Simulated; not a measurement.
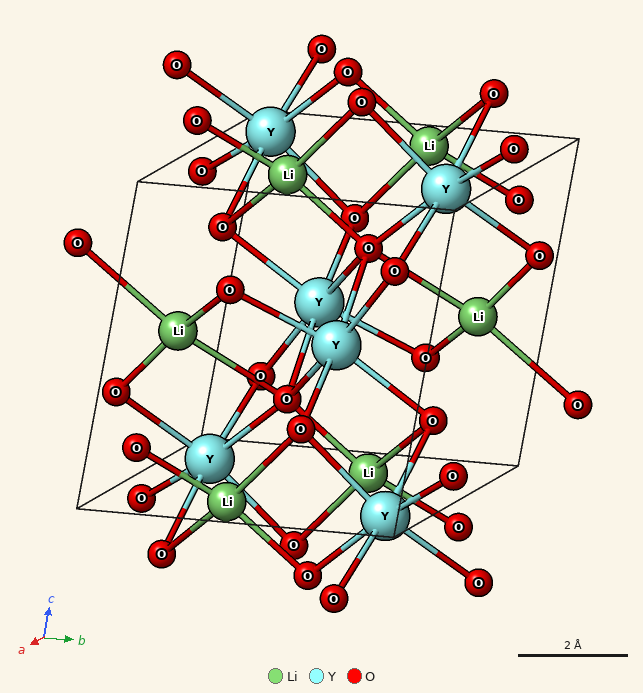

The crystal in a ball-and-stick representation, seen slightly off an axis. Lines trace the edges of the conventional unit cell. Some atoms of the next cells are drawn as well.

- The compound is LiYO$_{2}$.
- It belongs to space group P2_1/c (No. 14) and has a primitive monoclinic lattice.
- Atoms per cell: 16 (4 Li, 4 Y, 8 O).
- With all contacts inside bonding distance counted, the coordination numbers are Li 4, Y 6 and O 5.

Where the cell comes from: a structure as deposited in the Crystallography Open Database, scaled to 104.2 % of the listed volume. No relaxation was applied. The program was used for an electronic-structure calculation on it.

At this level of theory the cell isn't at rest (stretched, at -4 GPa and force components up to 0.6 eV/Å), so its distances can differ from those at equilibrium, the more so the softer the solid.

Timing: the run behind this (16 atoms in its input) needed 3.1 min of wall time on one thread (processor not recorded). Launch command: `dft run input.yaml --threads 1 --pin off --max-ram 2560MiB --backend cpu --events-out ev --progress --plain --runs-dir out`. The program was a development build.
